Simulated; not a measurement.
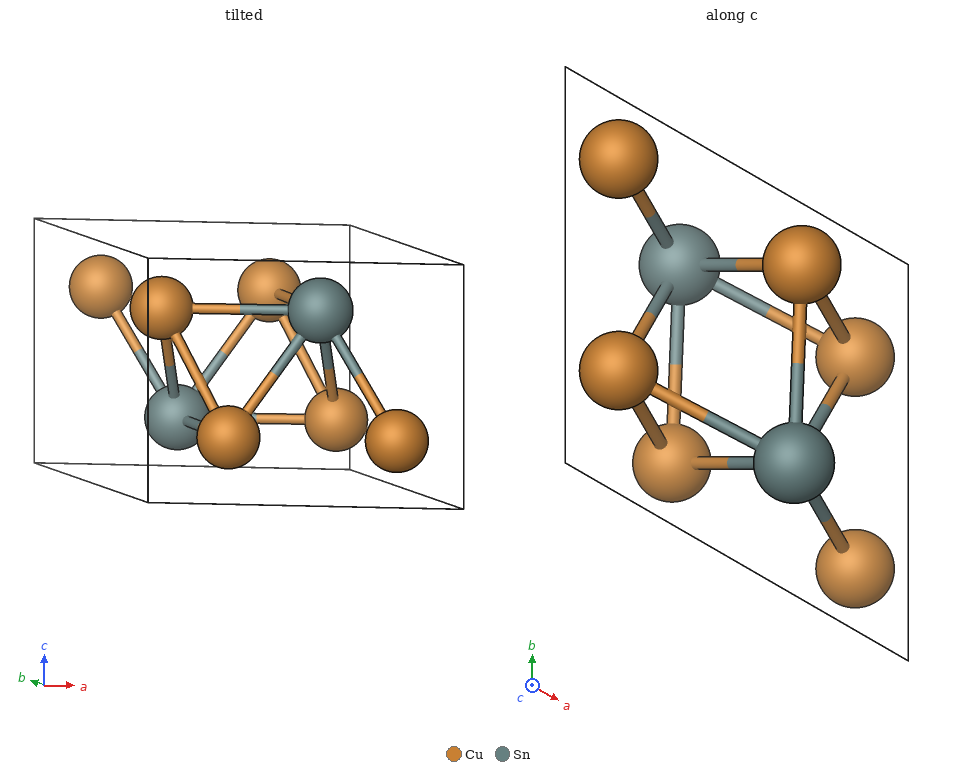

An orthographic ball-and-stick view of the structure, slightly off an axis and along the c axis. Atoms at the boundary of the conventional unit cell (the box) are drawn once for each face, edge or corner they touch.

Caption:

Chemical formula Cu3Sn. The space group is P6_3/mmc (No. 194); the lattice is primitive hexagonal. In the cell are 6 Cu, 2 Sn, which makes 2 formula units. Cu is coordinated by six Cu and four Sn. The Sn atoms are each bonded to twelve Cu in an anticuboctahedral arrangement. The bonds build a three-dimensional framework.

Origin of the cell: a structure listed in the Materials Project. A relaxation with DFT PBE, scalar-relativistic, plane waves, PAW gave the geometry drawn.

Cost: the PBE cell relaxation behind this (8 atoms in its input) took 2.5 min of wall time on one thread of Intel Xeon 6975P-C (Granite Rapids), with a peak memory of 1 GiB. The host was shared, so the time is rough. The program was a development build.
